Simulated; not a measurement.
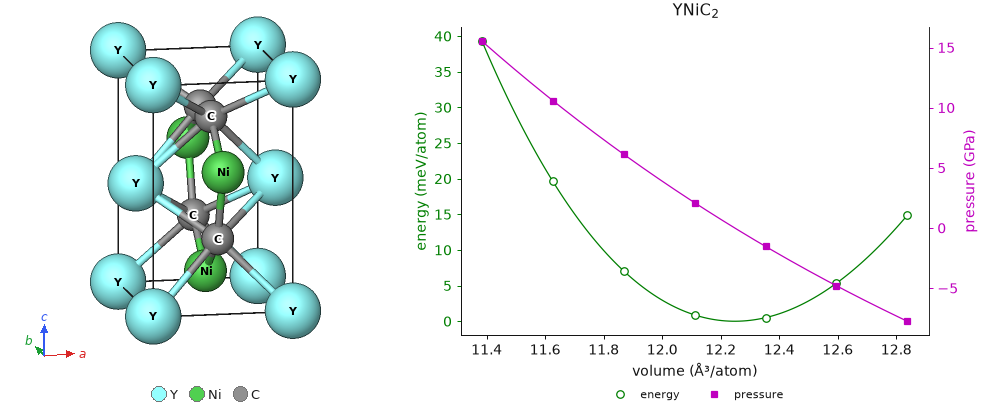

The plot gives the computed energy and pressure against volume for YNiC₂, space group Amm2 (No. 38). The conventional cell is drawn beside the plot.

Cell as given: a = 3.611 Å, b = 3.739 Å, c = 3.739 Å, α = 73.72°, β = 90.00°, γ = 90.00°; 4 atoms.

Method: plane-wave DFT, collinear spins; energies at scaled volumes of the given cell, shape and fractions fixed, counted from the fit's minimum, third-order Birch-Murnaghan fit. Level: PBE, collinear spin.

k mesh 7×8×8; occupations Fermi–Dirac; smearing width 0.05 eV; potentials built-in PAW; wave cutoff 420 eV; density cutoff 1680 eV.

> How stiff is the solid, and where is its volume at rest?

A third-order Birch–Murnaghan fit gives V0 = 12.25 Å³/atom, B0 = 182 GPa and B′ = 4.2.

> Read off the course of the pressure.

It falls from 15.52 GPa at volume 11.38 Å³/atom to −7.75 GPa at 12.84 Å³/atom, and changes sign near 12.25 Å³/atom.

Caveats: the atomic fractions, and in a volume scan the shape, are frozen while scaling, which makes layered, chain and framework solids too stiff.

Run time: a run of the PBE equation of state behind this (4 atoms in its input) took 3.8 min on one thread of Intel Xeon at 2.3 GHz. The host was shared, and the program was a development build.
